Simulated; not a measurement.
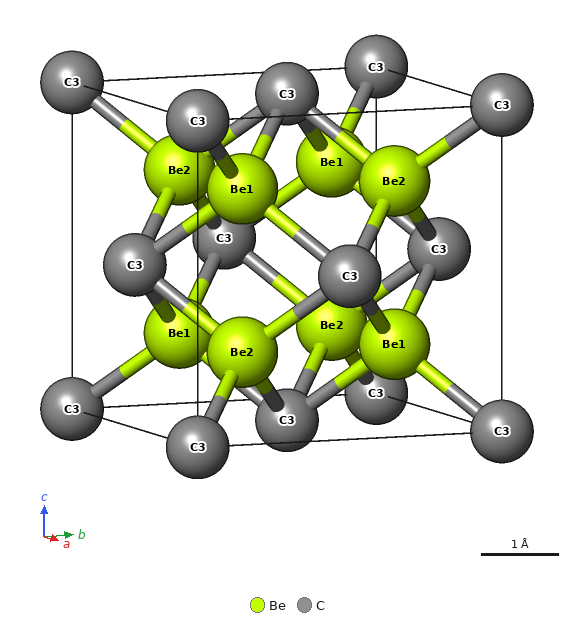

Figure 1. The input geometry (ball-and-stick view of the cell 4 times as large as that of the calculation, set on its symmetry axes, seen slightly off an axis; atoms are numbered from 1 in the order of the input). Near neighbours in the crystal (not all of them lie inside the picture): Be has 4 C at 1.87 Å; C has 8 Be at 1.87 Å.

# Be$_{2}$C: phonon calculation (part 1 of 2)

System: Be$_{2}$C (Fm-3m, 3 atoms in the cell).
Method: DFT, PBEsol, plane waves, PAW, no spin polarisation.

The structure derives from an entry of the Crystallography Open Database. It belongs to a series of runs on one base structure; here: displacement of 0.15 Å, PAW files. Figures and captions count atoms from 1; the log counts them from 0 in places.

Input file:
```yaml
crystal:
  lattice:
    - [0.0, 2.15537070302, 2.15537070302]
    - [2.15537070302, 0.0, 2.15537070302]
    - [2.15537070302, 2.15537070302, 0.0]
  atoms:
    - { symbol: Be, position: [0.25, 0.25, 0.25] }
    - { symbol: Be, position: [0.75, 0.75, 0.75] }
    - { symbol: C, position: [0.0, 0.0, 0.0] }
kpoints:
  mp_grid: { grid: [8, 8, 8] }
scf:
  occupations: { method: fixed }
hamiltonian:
  xc: pbesol
  pseudopotentials: { kind: paw }
phonons:
  qmesh: [2, 2, 2]
  qpath:
    path:
      - [0.0, 0.0, 0.0]
      - [0.5, 0.0, 0.5]
      - [0.625, 0.25, 0.625]
      - [0.375, 0.375, 0.75]
      - [0.0, 0.0, 0.0]
      - [0.5, 0.5, 0.5]
      - [0.5, 0.25, 0.75]
      - [0.5, 0.0, 0.5]
    npoints: 6
  temperatures: { t_min: 0, t_max: 1000, t_step: 100 }
  amplitude: 0.15
```

Hardware: 2 threads of Intel Xeon @ 2.50GHz (Skylake/Cascade Lake), 16 GiB of memory available, shared host.

Command:
```bash
dft run input.yaml --threads 2 --pin off --max-ram 6144MiB --backend cpu --events-out ev --progress --plain --runs-dir out
```

What the program printed:
```
Warning: phonons: the dynamical matrix that this run interpolates holds no multipole term above the dipole-dipole one, and a site of this crystal is no centre of inversion, so its interpolated transverse optical and acoustic branches and sound speeds can stay off near Gamma, and the density of states and the thermodynamics with them. What a run solves at a wave vector of phonons.qpoints, Gamma apart, where the deck admits one, is free of this, and under fd what a larger phonons.supercell samples
Engine: dft, x86_64-unknown-linux-gnu
Pseudopotentials: kind: paw
Pseudopotential: Be, paw, valence charge 2, recommended cutoff 420 eV (normal), Be.paw
Pseudopotential: C, paw, valence charge 4, recommended cutoff 420 eV (normal), C.paw
Functional definition: PBEsol
  exchange = pbesol_x
  correlation = pbesol_c
Crystal: 6 atoms, lattice volume = 40.052 Å³
Basis set: ecut = 420 eV, 775 PW (Γ), FFT grids on a1, a2, −a1+a2+a3, exchange–correlation on 48×48×60 points (8 copies of the dense FFT grid, shifted against one another)
Bands: 14, of which v1, the nominal top of the filled ones, is band 8 counted from 1 (7 counted from 0)
Symmetry: 32 space group operations
k-points: 39 of 256
Non-local potential: Be, projectors of the file, l = 0: 2, l = 1: 2, l = 2: 1
Non-local potential: C, projectors of the file, l = 0: 2, l = 1: 2, l = 2: 1
PAW form: soft (Blöchl's): semilocal exchange-correlation on the pseudo side does not see the compensation charge
PAW frozen core: Be, regenerated for the run's functional, and the local potential with it (the file was generated under x = pbe(κ = 0.804, μ = 0.2195149727645171), c = pbe(β = 0.06672455060314922))
PAW frozen core: C, regenerated for the run's functional, and the local potential with it (the file was generated under x = pbe(κ = 0.804, μ = 0.2195149727645171), c = pbe(β = 0.06672455060314922))
PAW one-centre angular grid: Be, 110 points (default); XC on 64 Gauss nodes
PAW one-centre angular grid: C, 110 points (default); XC on 64 Gauss nodes
Initial density: handed on by an earlier stage of this run
Initial wavefunctions: those handed on with the density
Functional: x = pbesol(κ = 0.804, μ = 0.12345679012345678), c = pbesol(β = 0.046)
SCF iter   1: F=—  HF=-856.336778 eV  |F-HF|=—  |Δ(HF+E_count)|=         —  Δρ=6.00e-8  dr2=6.09e-13  ethr=6.25e-11  ⟨swp⟩=3.0  Hψ=2272  notcnv=0
preconditioner: auto → none  [insulator: Δε(μ)=1.077 eV  Ē_g=13.003 eV  n_scr=6 (ndim 8)  ℏωp=23.5 eV  f_vac=0.000  ε∞_Penn≈4.3]
SCF iter   2: F=-856.336778 eV  HF=-856.336778 eV  |F-HF|=1.14e-13  |Δ(HF+E_count)|=    0.00e0  Δρ=3.00e-8  dr2=9.83e-14  ethr=1.00e-12  ⟨swp⟩=2.0  Hψ=1014  notcnv=0
SCF 1 converged in 2 iterations: F = -856.336778 eV  dr2 = 9.83e-14
  greatest PAW one-centre occupation: 0.621 electrons in one spin orbital (limit 2), on the C atom at site 5 (counted from 0), in its partial waves of l = 0
Crystal: 3 atoms, lattice volume = 20.026 Å³
Basis set: ecut = 420 eV, 387 PW (Γ), exchange–correlation on 48×48×48 points (8 copies of the dense FFT grid, shifted against one another)
Bands: 8, of which v1, the nominal top of the filled ones, is band 4 counted from 1 (3 counted from 0)
Symmetry: 48 space group operations
k-points: 59 of 512 (irreducible under 8 space group operations, time reversal used)
Initial density: read from a saved state, or passed on in memory by an earlier SCF of this step, an earlier step, the calling program or the single point that the run made first
Initial wavefunctions: pseudopotential atomic-orbital guess
iter 1 solved again at ethr=1.16e-8 eV; its pass at ethr=3.10e-3 eV (dr2=9.31e-7 eV) is discarded
SCF iter   1: F=—  HF=-428.168389 eV  |F-HF|=—  |Δ(HF+E_count)|=         —  Δρ=2.20e-7  dr2=7.69e-12  ethr=1.16e-8  ⟨swp⟩=2.9  Hψ=4523  notcnv=0  defer=111
eigensolver tolerance schedule: the retry pair's looser diagonalisation over-reported the residual by 121138.60 of it (diagonalisation noise at 0.83 of the residual, at the tolerance the schedule requests for it); recorded, not acted on — ethr = c·dr2/N_el stays at c = 1.0e-1
preconditioner: auto → none  [insulator: Δε(μ)=1.077 eV  Ē_g=14.000 eV  n_scr=0 (ndim 8)  ℏωp=23.5 eV  f_vac=0.000  ε∞_Penn≈3.8]
SCF iter   2: F=-428.168389 eV  HF=-428.168389 eV  |F-HF|=4.55e-12  |Δ(HF+E_count)|=  5.67e-10  Δρ=1.85e-7  dr2=6.47e-12  ethr=1.00e-12  ⟨swp⟩=5.4  Hψ=2031  notcnv=0
SCF 2 converged in 2 iterations: F = -428.168389 eV  dr2 = 6.47e-12
  greatest PAW one-centre occupation: 0.621 electrons in one spin orbital (limit 2), on the C atom at site 2 (counted from 0), in its partial waves of l = 0
DFPT response loops at Γ: preconditioner auto → none (the input reference at scf.mixing.eps_inf says where Resta's filter doesn't serve); β = 0.50; Broyden in place of MSR1
── the response to a field inside a basis, on 8×8×8 k-points: an SCF that follows is theirs, and a resumed run solves both again ──
Bands: 5, of which v1, the nominal top of the filled ones, is band 4 counted from 1 (3 counted from 0)
k-points: 60 of 512 (irreducible under 12 space group operations)
Initial wavefunctions: pseudopotential atomic-orbital guess (no wavefunctions were taken with the density)
Eigensolver: Dense (60 Hₖ)
SCF iter   1: F=—  HF=-428.170262 eV  |F-HF|=—  |Δ(HF+E_count)|=         —  Δρ=3.52e-4  dr2=3.54e-6  ethr=1.00e-1
preconditioner: auto → none  [insulator: Δε(μ)=1.512 eV  Ē_g=10.970 eV  n_scr=0 (ndim 8)  ℏωp=23.5 eV  f_vac=0.000  ε∞_Penn≈5.6]
SCF iter   2: F=—  HF=-428.170265 eV  |F-HF|=—  |Δ(HF+E_count)|=   2.22e-6  Δρ=1.74e-4  dr2=8.51e-7  ethr=4.42e-8
SCF iter   3: F=—  HF=-428.170266 eV  |F-HF|=—  |Δ(HF+E_count)|=   8.87e-7  Δρ=3.43e-5  dr2=1.79e-7  ethr=1.06e-8
SCF iter   4: F=-428.170265 eV  HF=-428.170265 eV  |F-HF|=1.06e-10  |Δ(HF+E_count)|=   4.25e-8  Δρ=2.79e-6  dr2=5.34e-10  ethr=2.24e-9
SCF 1 converged in 4 iterations: F = -428.170265 eV  dr2 = 5.34e-10
DFPT response loops at Γ: mixed as the last ones told, above
Symmetry: 2 space group operations
k-points: 78 of 256 (time reversal used)
iter 1 solved again at ethr=1.43e-3 eV; its pass at ethr=3.10e-3 eV (dr2=2.29e-1 eV) is discarded
SCF iter   1: F=—  HF=-856.243319 eV  |F-HF|=—  |Δ(HF+E_count)|=         —  Δρ=2.08e-2  dr2=2.32e-1  ethr=1.43e-3  ⟨swp⟩=1.0  Hψ=7214  notcnv=0  defer=155
preconditioner: auto → none  [insulator: Δε(μ)=1.107 eV  Ē_g=12.972 eV  n_scr=6 (ndim 8)  ℏωp=23.5 eV  f_vac=0.000  ε∞_Penn≈4.3]
SCF iter   2: F=—  HF=-856.159774 eV  |F-HF|=—  |Δ(HF+E_count)|=   8.35e-2  Δρ=6.30e-3  dr2=2.14e-2  ethr=1.43e-3  ⟨swp⟩=2.3  Hψ=1605  notcnv=0  defer=296
SCF iter   3: F=—  HF=-856.154388 eV  |F-HF|=—  |Δ(HF+E_count)|=   5.39e-3  Δρ=2.80e-3  dr2=3.36e-3  ethr=1.34e-4  ⟨swp⟩=2.1  Hψ=1617  notcnv=0  defer=309
SCF iter   4: F=—  HF=-856.153635 eV  |F-HF|=—  |Δ(HF+E_count)|=   7.53e-4  Δρ=1.11e-3  dr2=1.90e-4  ethr=2.10e-5  ⟨swp⟩=2.2  Hψ=1549  notcnv=0  defer=312
SCF iter   5: F=—  HF=-856.153668 eV  |F-HF|=—  |Δ(HF+E_count)|=   3.37e-5  Δρ=3.90e-4  dr2=7.67e-5  ethr=1.19e-6  ⟨swp⟩=2.2  Hψ=1479  notcnv=0  defer=220
SCF iter   6: F=—  HF=-856.153533 eV  |F-HF|=—  |Δ(HF+E_count)|=   1.35e-4  Δρ=7.26e-5  dr2=8.46e-7  ethr=4.79e-7  ⟨swp⟩=2.2  Hψ=1411  notcnv=0  defer=128
SCF iter   7: F=—  HF=-856.153534 eV  |F-HF|=—  |Δ(HF+E_count)|=   3.76e-7  Δρ=1.26e-5  dr2=2.03e-8  ethr=5.29e-9  ⟨swp⟩=2.3  Hψ=1665  notcnv=0  defer=126
SCF iter   8: F=—  HF=-856.153534 eV  |F-HF|=—  |Δ(HF+E_count)|=   2.41e-9  Δρ=1.24e-6  dr2=2.64e-10  ethr=1.27e-10  ⟨swp⟩=2.0  Hψ=1589  notcnv=0  defer=126
SCF iter   9: F=-856.153534 eV  HF=-856.153534 eV  |F-HF|=1.18e-11  |Δ(HF+E_count)|=  1.71e-12  Δρ=3.05e-7  dr2=2.37e-11  ethr=1.00e-12  ⟨swp⟩=4.0  Hψ=3237  notcnv=0
SCF 2 converged in 9 iterations: F = -856.153534 eV  dr2 = 2.37e-11
  greatest PAW one-centre occupation: 0.625 electrons in one spin orbital (limit 2), on the C atom at site 2 (counted from 0), in its partial waves of l = 0
Symmetry: 1 space group operations
k-points: 132 of 256 (time reversal used)
iter 1 solved again at ethr=3.47e-4 eV; its pass at ethr=3.10e-3 eV (dr2=5.54e-2 eV) is discarded
SCF iter   1: F=—  HF=-856.216349 eV  |F-HF|=—  |Δ(HF+E_count)|=         —  Δρ=1.09e-2  dr2=5.58e-2  ethr=3.47e-4  ⟨swp⟩=1.0  Hψ=11872  notcnv=0  defer=369
preconditioner: auto → none  [insulator: Δε(μ)=0.579 eV  Ē_g=12.990 eV  n_scr=6 (ndim 8)  ℏωp=23.5 eV  f_vac=0.000  ε∞_Penn≈4.3]
SCF iter   2: F=—  HF=-856.197041 eV  |F-HF|=—  |Δ(HF+E_count)|=   1.93e-2  Δρ=3.83e-3  dr2=6.14e-3  ethr=3.47e-4  ⟨swp⟩=2.6  Hψ=2806  notcnv=0  defer=528
SCF iter   3: F=—  HF=-856.195771 eV  |F-HF|=—  |Δ(HF+E_count)|=   1.27e-3  Δρ=1.91e-3  dr2=1.85e-3  ethr=3.84e-5  ⟨swp⟩=2.2  Hψ=2792  notcnv=0  defer=528
SCF iter   4: F=—  HF=-856.195324 eV  |F-HF|=—  |Δ(HF+E_count)|=   4.47e-4  Δρ=4.49e-4  dr2=4.59e-5  ethr=1.16e-5  ⟨swp⟩=2.2  Hψ=2808  notcnv=0  defer=528
SCF iter   5: F=—  HF=-856.195259 eV  |F-HF|=—  |Δ(HF+E_count)|=   6.50e-5  Δρ=8.16e-5  dr2=1.13e-6  ethr=2.87e-7  ⟨swp⟩=2.4  Hψ=2791  notcnv=0  defer=212
SCF iter   6: F=—  HF=-856.195259 eV  |F-HF|=—  |Δ(HF+E_count)|=   8.15e-7  Δρ=1.83e-5  dr2=2.35e-7  ethr=7.07e-9  ⟨swp⟩=2.6  Hψ=2681  notcnv=0  defer=206
SCF iter   7: F=—  HF=-856.195259 eV  |F-HF|=—  |Δ(HF+E_count)|=   5.26e-8  Δρ=4.51e-6  dr2=9.69e-9  ethr=1.47e-9  ⟨swp⟩=2.0  Hψ=2371  notcnv=0  defer=206
SCF iter   8: F=—  HF=-856.195259 eV  |F-HF|=—  |Δ(HF+E_count)|=  5.89e-10  Δρ=1.35e-6  dr2=5.92e-10  ethr=6.05e-11  ⟨swp⟩=2.2  Hψ=2404  notcnv=0  defer=206
SCF iter   9: F=-856.195259 eV  HF=-856.195259 eV  |F-HF|=1.25e-12  |Δ(HF+E_count)|=  4.84e-11  Δρ=3.50e-7  dr2=2.75e-11  ethr=1.00e-12  ⟨swp⟩=4.0  Hψ=5543  notcnv=0
SCF 3 converged in 9 iterations: F = -856.195259 eV  dr2 = 2.75e-11
  greatest PAW one-centre occupation: 0.623 electrons in one spin orbital (limit 2), on the C atom at site 5 (counted from 0), in its partial waves of l = 0
the harmonic batch is solved at displacements of 0.075 Å and a dr2 threshold of 1.0e-9 eV too, to whose constants those of the typed 0.15 Å and 1.0e-9 eV are held (scf.occupations.method, Limitations)
SCF iter   1: F=—  HF=-856.336778 eV  |F-HF|=—  |Δ(HF+E_count)|=         —  Δρ=6.00e-8  dr2=6.09e-13  ethr=6.25e-11  ⟨swp⟩=3.0  Hψ=2272  notcnv=0
SCF iter   2: F=-856.336778 eV  HF=-856.336778 eV  |F-HF|=1.14e-13  |Δ(HF+E_count)|=    0.00e0  Δρ=3.00e-8  dr2=9.83e-14  ethr=1.00e-12  ⟨swp⟩=2.0  Hψ=1014  notcnv=0
SCF 4 converged in 2 iterations: F = -856.336778 eV  dr2 = 9.83e-14
iter 1 solved again at ethr=3.57e-4 eV; its pass at ethr=3.10e-3 eV (dr2=5.71e-2 eV) is discarded
SCF iter   1: F=—  HF=-856.313933 eV  |F-HF|=—  |Δ(HF+E_count)|=         —  Δρ=1.04e-2  dr2=5.72e-2  ethr=3.57e-4  ⟨swp⟩=1.0  Hψ=7347  notcnv=0  defer=142
preconditioner: auto → none  [insulator: Δε(μ)=1.085 eV  Ē_g=12.994 eV  n_scr=6 (ndim 8)  ℏωp=23.5 eV  f_vac=0.000  ε∞_Penn≈4.3]
SCF iter   2: F=—  HF=-856.293082 eV  |F-HF|=—  |Δ(HF+E_count)|=   2.09e-2  Δρ=3.04e-3  dr2=4.86e-3  ethr=3.57e-4  ⟨swp⟩=2.3  Hψ=1609  notcnv=0  defer=303
SCF iter   3: F=—  HF=-856.291860 eV  |F-HF|=—  |Δ(HF+E_count)|=   1.22e-3  Δρ=1.34e-3  dr2=7.50e-4  ethr=3.04e-5  ⟨swp⟩=2.0  Hψ=1548  notcnv=0  defer=311
SCF iter   4: F=—  HF=-856.291694 eV  |F-HF|=—  |Δ(HF+E_count)|=   1.66e-4  Δρ=5.42e-4  dr2=4.15e-5  ethr=4.69e-6  ⟨swp⟩=2.1  Hψ=1504  notcnv=0  defer=311
SCF iter   5: F=—  HF=-856.291584 eV  |F-HF|=—  |Δ(HF+E_count)|=   1.10e-4  Δρ=1.48e-4  dr2=1.13e-5  ethr=2.59e-7  ⟨swp⟩=2.4  Hψ=1524  notcnv=0  defer=129
SCF iter   6: F=—  HF=-856.291581 eV  |F-HF|=—  |Δ(HF+E_count)|=   3.34e-6  Δρ=3.41e-5  dr2=2.80e-7  ethr=7.04e-8  ⟨swp⟩=2.2  Hψ=1443  notcnv=0  defer=125
SCF iter   7: F=—  HF=-856.291581 eV  |F-HF|=—  |Δ(HF+E_count)|=   4.41e-7  Δρ=7.00e-6  dr2=6.55e-9  ethr=1.75e-9  ⟨swp⟩=2.3  Hψ=1530  notcnv=0  defer=125
SCF iter   8: F=-856.291581 eV  HF=-856.291581 eV  |F-HF|=1.90e-11  |Δ(HF+E_count)|=  8.23e-10  Δρ=7.40e-7  dr2=8.87e-11  ethr=1.00e-12  ⟨swp⟩=3.0  Hψ=4029  notcnv=0
SCF 5 converged in 8 iterations: F = -856.291581 eV  dr2 = 8.87e-11
  greatest PAW one-centre occupation: 0.622 electrons in one spin orbital (limit 2), on the C atom at site 2 (counted from 0), in its partial waves of l = 0
iter 1 solved again at ethr=8.49e-5 eV; its pass at ethr=3.10e-3 eV (dr2=1.36e-2 eV) is discarded
```

Cost: the PBEsol phonon run behind this took 50 s (wall time) on 2 threads of Intel Xeon Platinum 8259CL (Skylake/Cascade Lake). The machine was shared, and the program was a development build.
